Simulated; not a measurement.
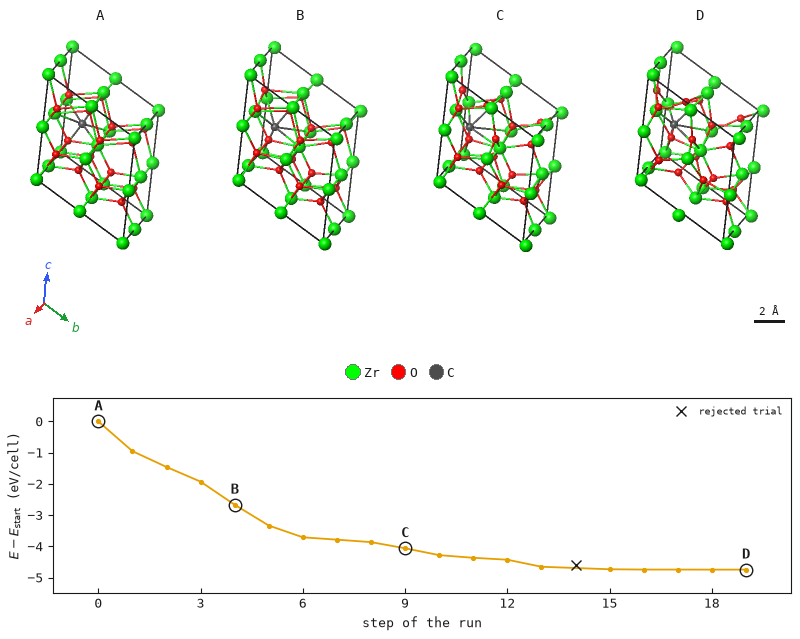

Frames of a relaxation of a defect cell of composition Zr8CO16, marked on the history of the run. Style: ball-and-stick. Shown: the cell of the calculation, slightly off an axis.

Case: C interstitial, charge +0, atoms relaxed.

These are results of DFT PBE, scalar-relativistic, plane waves, PAW, not measurements.

Input
```yaml
crystal:
  lattice:
    - [0.0, -7.2420009765, 0.0]
    - [7.2420009765, 0.0, 0.0]
    - [-3.6210004882, 3.6210004882, 5.282437799]
  atoms:
    - { symbol: Zr, position: [0.5, 0.5, 0.0] }
    - { symbol: Zr, position: [1.0, 0.5, 0.0] }
    - { symbol: Zr, position: [0.5, 0.0, 0.0] }
    - { symbol: Zr, position: [1.0, 0.0, 0.0] }
    - { symbol: Zr, position: [0.5, 0.5, 0.5] }
    - { symbol: Zr, position: [0.0, 0.5, 0.5] }
    - { symbol: Zr, position: [0.5, 0.0, 0.5] }
    - { symbol: Zr, position: [0.0, 0.0, 0.5] }
    - { symbol: O, position: [0.4035946913, 0.6535946913, 0.3071893825] }
    - { symbol: O, position: [0.9035946913, 0.6535946913, 0.3071893825] }
    - { symbol: O, position: [0.4035946913, 0.1535946913, 0.3071893825] }
    - { symbol: O, position: [0.9035946913, 0.1535946913, 0.3071893825] }
    - { symbol: O, position: [0.6535946913, 0.4035946913, 0.8071893825] }
    - { symbol: O, position: [0.1535946913, 0.4035946913, 0.8071893825] }
    - { symbol: O, position: [0.6535946913, 0.9035946913, 0.8071893825] }
    - { symbol: O, position: [0.1535946913, 0.9035946913, 0.8071893825] }
    - { symbol: O, position: [0.8464053087, 0.5964053087, 0.6928106175] }
    - { symbol: O, position: [0.3464053087, 0.5964053087, 0.6928106175] }
    - { symbol: O, position: [0.8464053087, 0.0964053087, 0.6928106175] }
    - { symbol: O, position: [0.3464053087, 0.0964053087, 0.6928106175] }
    - { symbol: O, position: [0.0964053087, 0.3464053087, 0.1928106175] }
    - { symbol: O, position: [0.5964053087, 0.3464053087, 0.1928106175] }
    - { symbol: O, position: [0.0964053087, 0.8464053087, 0.1928106175] }
    - { symbol: O, position: [0.5964053087, 0.8464053087, 0.1928106175] }
    - { symbol: C, position: [0.2469667313, 0.2526449116, 0.4853368879] }
basis:
  ecutwfc: 420
  xc_grid: 2
kpoints:
  mp_grid: { grid: [2, 2, 2], shift: [0.0, 0.0, 0.0] }
hamiltonian:
  xc: pbe
scf:
  occupations: { method: gaussian, width: 0.02 }
output:
  forces: true
  stress: false
  eigenvalues: true
  write_density: true
  write_potential: true
  elf: true
  volumetric_format: npy
relax:
  adjacent_minimum: "off"
  f_tol: 0.02
  max_steps: 60
```

Run as
```bash
dft run input.yaml --threads 4 --pin off --max-ram 10240MiB --backend cpu --events-out ev --progress --plain --runs-dir out
```

Describe the path.

Answer. The energy falls by 4.743 eV per cell of the calculation in 18 accepted moves (19 points after the start). Largest force component: 2.6 eV/Å at the start, 0.016 eV/Å at the end. The line search rejected the trial step at point 14 of the run, counted from 0. The atom that moves furthest is O20 (0.91 Å along [−1 −3 −1]). By element the largest moves are O 0.91 Å, C 0.63 Å, Zr 0.43 Å. The cell stays as it was. Among the contacts that change: Zr1–O20 2.431 → 3.590 Å, Zr5–O13 2.431 → 3.488 Å, Zr8–O16 2.431 → 3.483 Å, Zr6–O22 2.431 → 3.377 Å. New near contacts form: O11–C25 (2.01 → 1.31 Å). Near contacts open: Zr1–O20 (2.43 → 3.59 Å), Zr2–O10 (2.43 → 3.35 Å), Zr4–O17 (2.43 → 3.29 Å), Zr5–O13 (2.43 → 3.49 Å). Among the angles between lasting bonds that change: Zr4–C25–Zr7 91.0° → 125.1°, Zr5–C25–Zr8 176.3° → 148.5°, Zr3–O12–Zr6 109.1° → 134.1°. From step 0 to 4: C25 moves most (0.55 Å), energy −2.666 eV per cell of the calculation. From step 4 to 9: O atoms move most (0.40 Å), energy −1.393 eV per cell of the calculation. From step 9 to 19: O23 moves most (0.63 Å), energy −0.683 eV per cell of the calculation.

Limits of the set-up: the periodic images lie only 7.2 Å apart, so the values are limited by the cell's size.

A run of the PBE relaxation behind this (25 atoms in its input) took 41 s (wall time) on 4 threads of AMD EPYC 9R45 (Zen 5), with a peak memory of 1.2 GiB. The host was shared, so the time is rough. The program was a development build.
